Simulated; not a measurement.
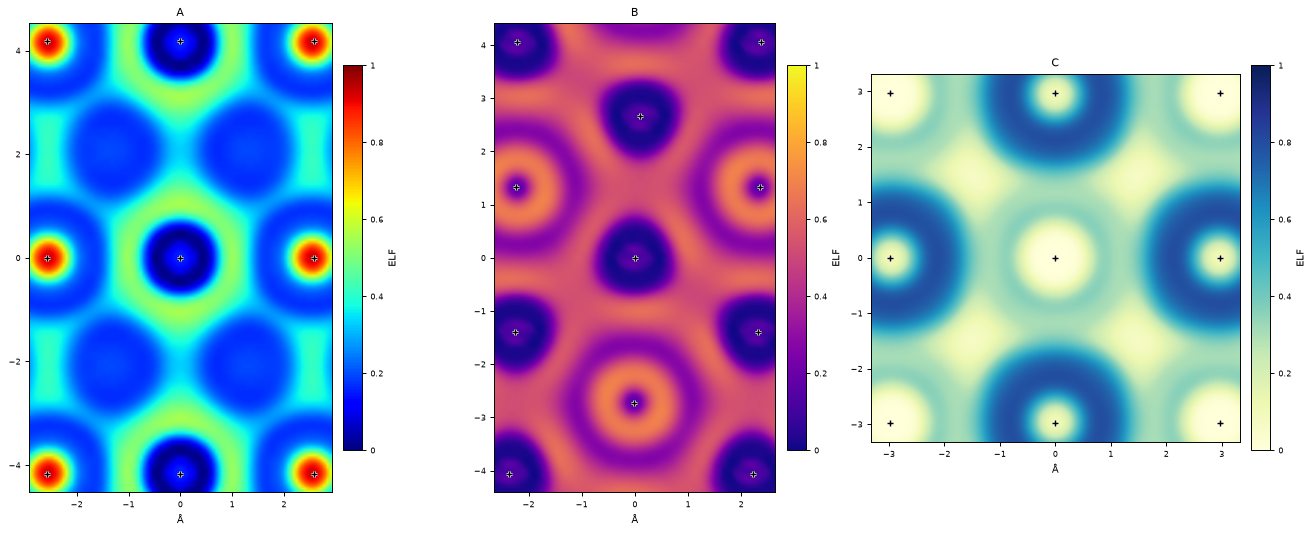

The electron localisation function of 3 systems, each on a plane through atoms (crosses mark nuclei in the plane).

The calculation used DFT PBEsol, scalar-relativistic, plane waves, PAW.

System 1: Al$_{2}$Ru, the (001) plane of the conventional cell. Space group P-1; a cell that goes back to a database of computed crystals (as listed there, or changed since), not necessarily the ambient phase; computed without spin polarisation.

System 2: SnSe, the (001) plane of the conventional cell. Space group Fm-3m.

```yaml
crystal:
  lattice:
    - [5.94551, 0.00000, 0.00000]
    - [0.00000, 5.94551, 0.00000]
    - [0.00000, 0.00000, 5.94551]
  atoms:
    - { symbol: Sn, position: [0.00000, 0.00000, 0.00000] }
    - { symbol: Sn, position: [0.50000, 0.50000, 0.00000] }
    - { symbol: Sn, position: [0.50000, 0.00000, 0.50000] }
    - { symbol: Sn, position: [0.00000, 0.50000, 0.50000] }
    - { symbol: Se, position: [0.50000, 0.00000, 0.00000] }
    - { symbol: Se, position: [0.00000, 0.50000, 0.00000] }
    - { symbol: Se, position: [0.00000, 0.00000, 0.50000] }
    - { symbol: Se, position: [0.50000, 0.50000, 0.50000] }
```

System 3: AlCu$_{3}$, the (010) plane of the conventional cell. Space group P6₃/mmc; a cell that goes back to a database of computed crystals (as listed there, or changed since), not necessarily the ambient phase; computed without spin polarisation.

> Which map belongs to which system?

Panel A is system 3, AlCu$_{3}$: the plane holds Al and Cu. Al–Cu (2.57 Å): the ELF is about 0.40 at the midpoint. Panel B is system 1, Al$_{2}$Ru: the plane holds Al and Ru. Al–Ru (2.62 Å): the ELF is about 0.40 at the midpoint. Panel C is system 2, SnSe: the plane holds Sn and Se. Sn–Se (2.97 Å): the ELF is about 0.40 at the midpoint.

Wall time of the runs: PBEsol cell relaxation (2 runs, 2 to 8 atoms), 12 to 78 s each on 1 to 2 threads; PBEsol relaxation (6 atoms), 4.5 min on one thread. They ran on Intel Xeon Platinum 8488C (Sapphire Rapids) or Intel Xeon at 2.5 GHz (Skylake/Cascade Lake). Launch command of the longest: `dft run input.yaml --threads 1 --pin off --max-ram 2560MiB --backend cpu --events-out ev --progress --plain --runs-dir out`. Each time covers all that its run computed. The hosts were shared, so the times are rough. The program was a development build.
